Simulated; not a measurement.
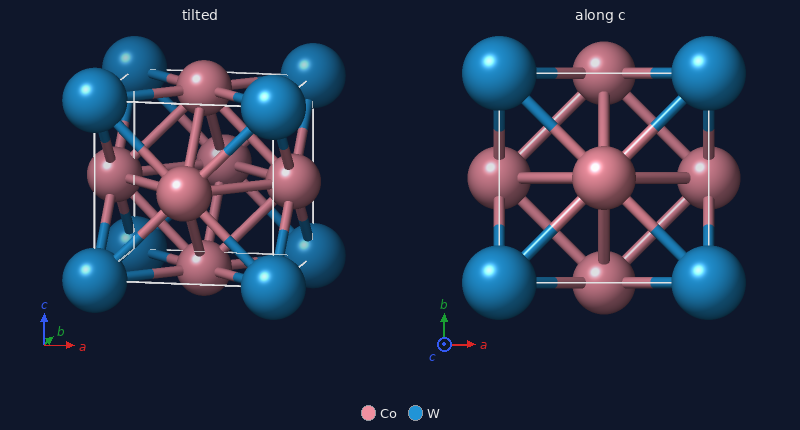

Structure drawing (ball-and-stick), viewed slightly off an axis and along the c axis. Lines trace the edges of the conventional unit cell. Cell: a = 3.60 Å, b = 3.60 Å, c = 3.60 Å, α = 90.00°, β = 90.00°, γ = 90.00°.

The structure was taken from a structure listed in the Materials Project. Earlier steps of the study may have refined or changed the cell and positions. A calculation with the program used it as input.

### Explain the picture.

The formula is Co₃W. It belongs to space group Pm-3m (No. 221) and has a primitive cubic lattice. In terms of structure types, this is Cu₃Au (L1₂) type. Atoms per cell: 4 (3 Co, 1 W). The Co atoms are each bonded to eight Co and four W in a cuboctahedral arrangement (about 2.5 Å to Co, 2.5 Å to W). W is coordinated by twelve Co in a cuboctahedral arrangement at about 2.5 Å. The bonds build a three-dimensional framework.

Electronic-structure method: DFT PBEsol, scalar-relativistic, plane waves, PAW. Parameters: a basis cut at 420 eV, a 12×12×12 grid in reciprocal space, Gaussian smearing of 0.1 eV, collinear spins.

### Which atoms carry magnetic moments in this run, and how do they order?

The state reached has parallel main moments. Sizes: Co 0.3 μB; net moment 0.7 μB in the run's cell of 4 atoms.

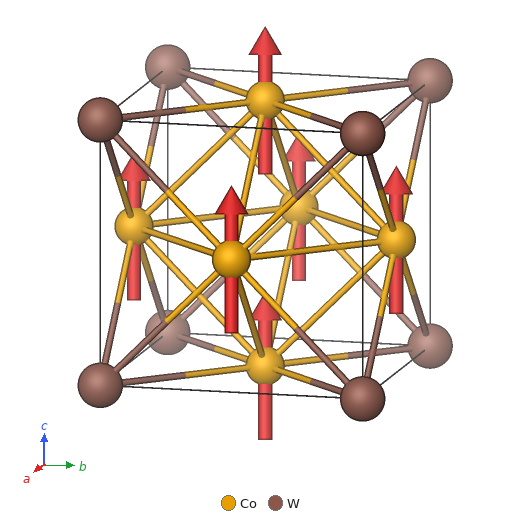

Site moments above 0.25 μB as arrows, small induced ones on non-metal atoms left out (red along the largest or up, blue against, purple across). The run's cell of 4 atoms is drawn.

### Does it come out as a metal, or with a gap?

No gap: in this calculation bands cross the Fermi level.

### List the Bader charges.

Co -0.23 e; W +0.69 e.

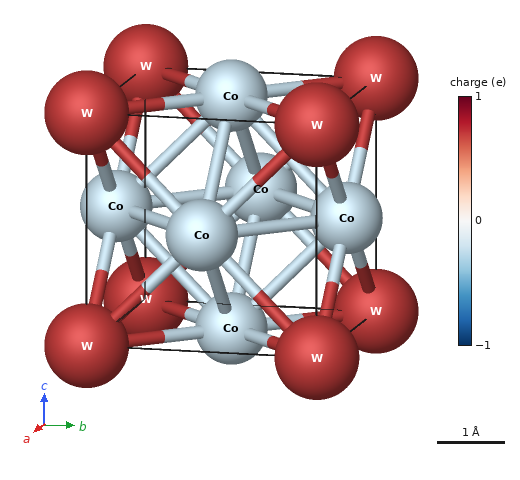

The atoms coloured by those charges. The run's cell of 4 atoms is drawn.

### Do the forces and the stress vanish for this geometry?

No. All forces vanish to within 0.01 eV/Å. The pressure is -10.5 GPa, so the cell would contract.

Timing: the PBEsol single point behind this (4 atoms in its input) took 85 s of wall time on one thread of AMD EPYC 7R43 (Zen 3), with a peak memory of 0.67 GiB. The command was `dft run input.yaml --threads 1 --pin off --max-ram 2560MiB --backend cpu --events-out ev --progress --plain --runs-dir out`. The host was shared, and the program was a development build.
